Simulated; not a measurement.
One cell, run at 9 values of the k-point mesh.
Ta₂Si (I4/mcm, 6 atoms in the cell); the program, DFT PBEsol, scalar-relativistic, plane waves, PAW; cutoff 420 eV, Gaussian smearing of 0.1 eV.
ΔE is the free energy less its value at the densest setting, 16×16×16.
Dashed lines or grey bands mark the tolerance: 1 meV/atom and 0.1 GPa.
On logarithmic panels, open markers lie below the reference value and filled ones above.
Values: 1×1×1, 2×2×2, 4×4×4, 6×6×6, 8×8×8, 10×10×10, 12×12×12, 14×14×14 and 16×16×16.

> How do the results converge (to 1 meV/atom and 0.1 GPa)?

The free energy is within 1 meV/atom of the densest setting's value from 4×4×4 on. It is off by 580 meV/atom at 1×1×1 and 6.7 meV/atom at 2×2×2. The pressure is within 0.1 GPa of the densest setting's value from 6×6×6 on. It is off by 4.5 GPa at 1×1×1, 1.3 GPa at 2×2×2 and 0.31 GPa at 4×4×4. The system is metallic at this level.

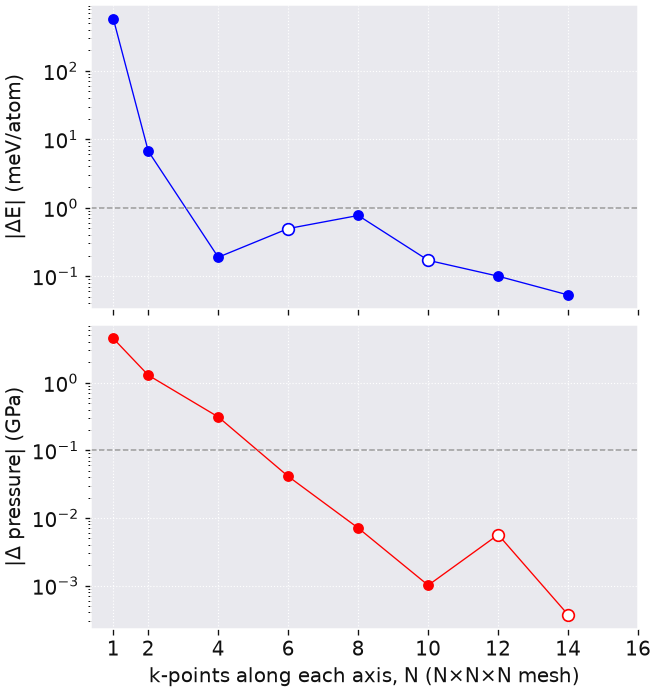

Time and hardware: 9 timed runs behind this (PBEsol single point; inputs of 6 atoms) needed 0.72 to 53 s of wall time each (median 7 s), on one thread of AMD EPYC 7R43 (Zen 3). The hosts were shared, and the program was a development build.
